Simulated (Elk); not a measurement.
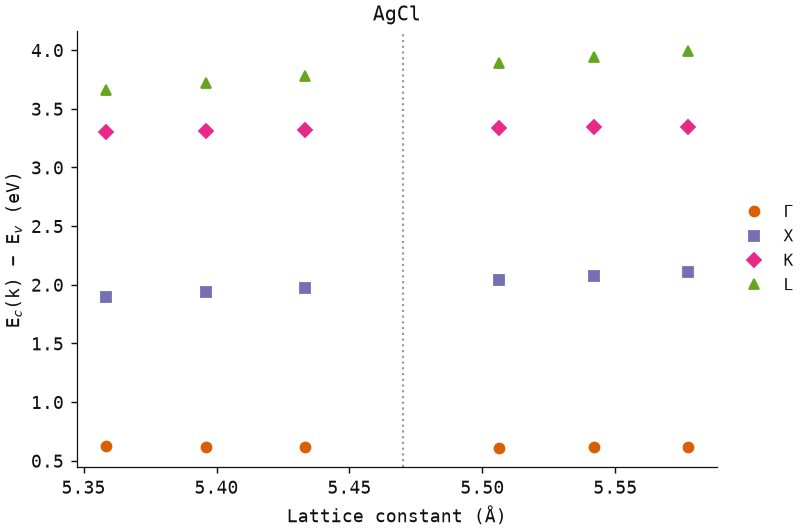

Lowest conduction level at each named k point, counted from the valence-band top at L. One run is left out (dotted line).

System: rocksalt AgCl, space group Fm-3m, 2 atoms in the primitive cell. The cell is scaled uniformly. Computed with Elk 11.2.3 (patched build): LDA, all-electron APW+lo, no spin polarisation, no spin-orbit coupling, 8×8×8 k mesh.

```
       cell  Γ (eV)  X (eV)  K (eV)  L (eV)
a = 5.358 Å    0.63    1.90    3.30    3.66
a = 5.396 Å    0.62    1.94    3.31    3.72
a = 5.433 Å    0.61    1.98    3.32    3.78
a = 5.506 Å    0.61    2.04    3.34    3.89
a = 5.542 Å    0.61    2.08    3.34    3.94
a = 5.577 Å    0.62    2.11    3.35    3.99
```

Q: Estimate the values at a = 5.470 Å.

A: Fits through the other points against the logarithm of the volume give 0.62 eV at Γ, 2.01 eV at X, 3.33 eV at K and 3.83 eV at L (straight lines). The run itself gives 0.61, 2.01, 3.33 and 3.84 eV, within 0.01 eV of the estimates.

Q: Which of these conduction levels is lowest, and does that change?

A: The lowest is the one at Γ, over the whole range, so among these points the gap stays indirect.

LDA, GGA and most meta-GGA functionals understate gaps.

Cost: 7 timed runs behind this (LDA equation of state; inputs of 2 atoms) took 16 to 19 s of wall time each (median 17 s), on 4 threads of Arm Neoverse V2. Launch command: `OMP_NUM_THREADS=4 elk`. The hosts were shared, so the times are rough.
